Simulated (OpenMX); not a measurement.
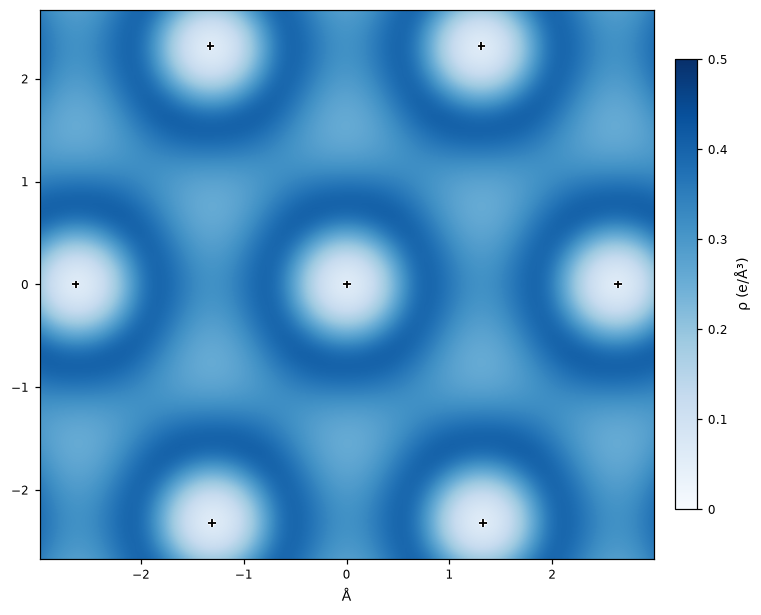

The valence charge density (pseudo) on a plane through atoms (crosses mark nuclei in the plane).

Computed with OpenMX 3.8.5, Kohn-Sham DFT of a periodic cell, PBE, OpenMX 2013 PBE set.

Candidates:
A. Si, a = 2.63 Å, b = 2.64 Å, c = 2.66 Å, α = 60.53°, β = 76.03°, γ = 60.26°. Space group P-1; a structure from a database of computed crystals, not necessarily the ambient phase; changed on purpose from its base cell (cell strained at random at fixed volume); computed pressure about 4 GPa in this cell.
B. Ru (slab), a = 2.71 Å, b = 2.71 Å, c = 24.57 Å, α = 90.00°, β = 90.00°, γ = 90.00°. Not relaxed (largest force component 0.7 eV/Å).
C. BaTiO3, a = 3.99 Å, b = 5.67 Å, c = 5.69 Å, α = 90.00°, β = 90.00°, γ = 90.00°. Space group Amm2; not relaxed (largest force 0.5 eV/Å); computed pressure about 4 GPa in this cell.

Question: Which system is this?

Answer: Candidate A: Si on the (100) plane of the conventional cell, which holds Si. Si–Si (2.66 Å): the density is about 0.32 e/Å³ at the midpoint.

Wall times: PBE single point (2 runs), 66 s to 7.4 min each; PBE band structure (5 atoms), 5.6 min. They ran on one thread of Arm Neoverse V1. Launch command of the longest: `openmx Ru.dat -nt 1 > Ru.std`. The times give a sense of scale, and aren't a controlled comparison. The hosts were shared with other jobs, which can slow a run.
